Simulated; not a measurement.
Structure data:

```
Al N
1.0
     3.13021    0.00000    0.00000
    -1.56510    2.71084    0.00000
     0.00000    0.00000    5.01804
Al N
2 2
Direct
  0.66667 0.33333 0.49923
  0.33333 0.66667 0.99923
  0.66667 0.33333 0.88077
  0.33333 0.66667 0.38077
```

Q: Work out the structure from the coordinates.

A: The material is AlN. It belongs to space group P6_3mc (No. 186) and has a primitive hexagonal lattice. The prototype is wurtzite. The cell comprises 2 formula units: 2 Al, 2 N. About every Al there are four N in a tetrahedral arrangement at 1.90 to 1.91 Å. The neighbours of N are four Al in a tetrahedral arrangement at 1.90 to 1.91 Å. The bonds build a three-dimensional framework.

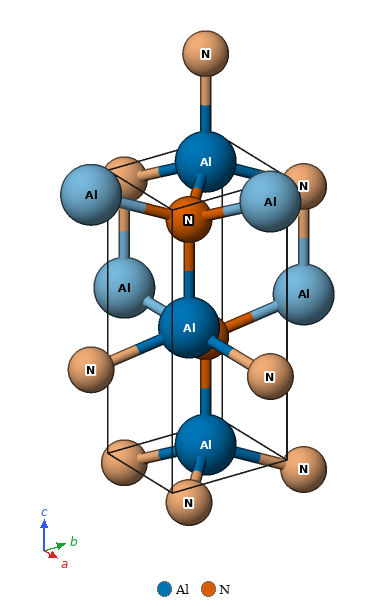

Ball-and-stick representation of a periodic structure, projected slightly off an axis. Lines trace the edges of the conventional unit cell. Atoms just outside the outline that bond to atoms inside are added, in fainter colours.

Starting structure: a structure listed in the Materials Project. Earlier steps of the study, as a rule a relaxation of our own, may have changed the cell and positions, so they can lie some per cent off the listed ones. An electronic-structure calculation with the program was run on it.

Cost: a run of the PBE phonon calculation behind this took 35 s (wall time) on 4 threads of Arm Neoverse V1, with a peak memory of 0.78 GiB. Command: `dft run input.yaml --threads 4 --pin off --max-ram 8192MiB --backend cpu --events-out ev --progress --plain --runs-dir out`. The host was shared, and the program was a development build.
